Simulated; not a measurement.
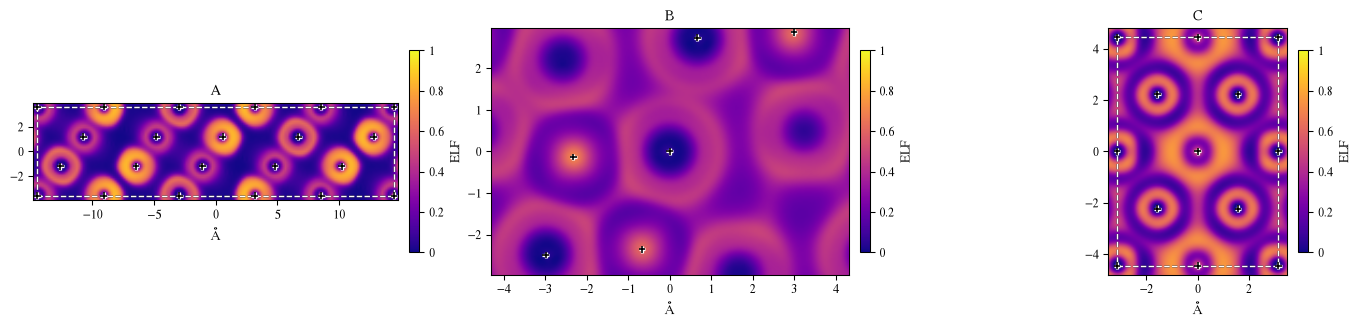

The electron localisation function of 3 systems, each on a plane through atoms (crosses mark nuclei in the plane).

Level of theory: Kohn-Sham DFT of a periodic cell, PBEsol, built-in PAW.

System 1: NiGe, the (111) plane of the conventional cell. Space group Pnma; computed pressure about −3 GPa in this cell; the program warned that a starting moment wasn't kept; spin-polarised, but the moments vanished.

System 2: Ti3Si, the (011) plane of the conventional cell. Space group Fm-3m; a structure from a database of computed crystals, not necessarily the ambient phase; computed pressure about −5 GPa in this cell.

```
Ti Si
1.0
     6.28871    0.00000    0.00000
     0.00000    6.28871    0.00000
     0.00000    0.00000    6.28871
Ti Si
12 4
Cartesian
  0.0000 0.0000 0.0000
  3.1444 3.1444 0.0000
  3.1444 0.0000 3.1444
  0.0000 3.1444 3.1444
  1.5722 1.5722 1.5722
  4.7165 4.7165 1.5722
  4.7165 1.5722 4.7165
  1.5722 4.7165 4.7165
  4.7165 1.5722 1.5722
  1.5722 4.7165 1.5722
  1.5722 1.5722 4.7165
  4.7165 4.7165 4.7165
  3.1444 0.0000 0.0000
  0.0000 3.1444 0.0000
  0.0000 0.0000 3.1444
  3.1444 3.1444 3.1444
```

System 3: Bi2TeSe2, the (110) plane of the conventional cell. Space group R-3m; not relaxed (largest force 1.8 eV/Å); computed pressure about 3 GPa in this cell.

```cif
data_structure
_symmetry_space_group_name_H-M 'P 1'
_symmetry_Int_Tables_number 1
_cell_length_a 4.1549
_cell_length_b 4.1549
_cell_length_c 28.9414
_cell_angle_alpha 90.000
_cell_angle_beta 90.000
_cell_angle_gamma 120.000
_cell_volume 432.69
loop_
_atom_site_label
_atom_site_type_symbol
_atom_site_fract_x
_atom_site_fract_y
_atom_site_fract_z
_atom_site_occupancy
Bi1 Bi 0.33333 0.66667 0.26861 1
Bi2 Bi 0.00000 0.00000 0.60194 1
Bi3 Bi 0.66667 0.33333 0.93527 1
Bi4 Bi 0.33333 0.66667 0.06473 1
Bi5 Bi 0.00000 0.00000 0.39806 1
Bi6 Bi 0.66667 0.33333 0.73139 1
Te1 Te 0.00000 0.00000 0.00000 1
Te2 Te 0.66667 0.33333 0.33333 1
Te3 Te 0.33333 0.66667 0.66667 1
Se1 Se 0.66667 0.33333 0.12173 1
Se2 Se 0.33333 0.66667 0.45507 1
Se3 Se 0.00000 0.00000 0.78840 1
Se4 Se 0.00000 0.00000 0.21160 1
Se5 Se 0.66667 0.33333 0.54493 1
Se6 Se 0.33333 0.66667 0.87827 1
```

**Match each panel to its system.**

Panel A is system 3, Bi2TeSe2: the plane holds Bi, Te and Se. Bi–Se (2.91 Å): the ELF is about 0.45 at the midpoint and 0.35 at its lowest between the atoms. Panel B is system 1, NiGe: the plane holds Ge and Ni. Ni–Ge (2.33 Å): the ELF is about 0.40 at the midpoint. Panel C is system 2, Ti3Si: the plane holds Ti and Si. Ti–Ti (2.72 Å): the ELF is about 0.20 at the midpoint; no shared electron pair shows on this line.

Wall times: PBEsol single point (5 atoms), 14 s on one thread; PBEsol band structure (2 runs, 4 to 8 atoms), 5.4 to 62 s each on 2 to 4 threads. They ran on various Arm Neoverse and Intel Xeon processors. Launch command of the longest: `dft run input.yaml --threads 4 --pin off --max-ram 11264MiB --backend cpu --events-out ev --progress --plain --runs-dir out`. Each time covers all that its run computed. The hosts were shared with other jobs. The program was a development build.
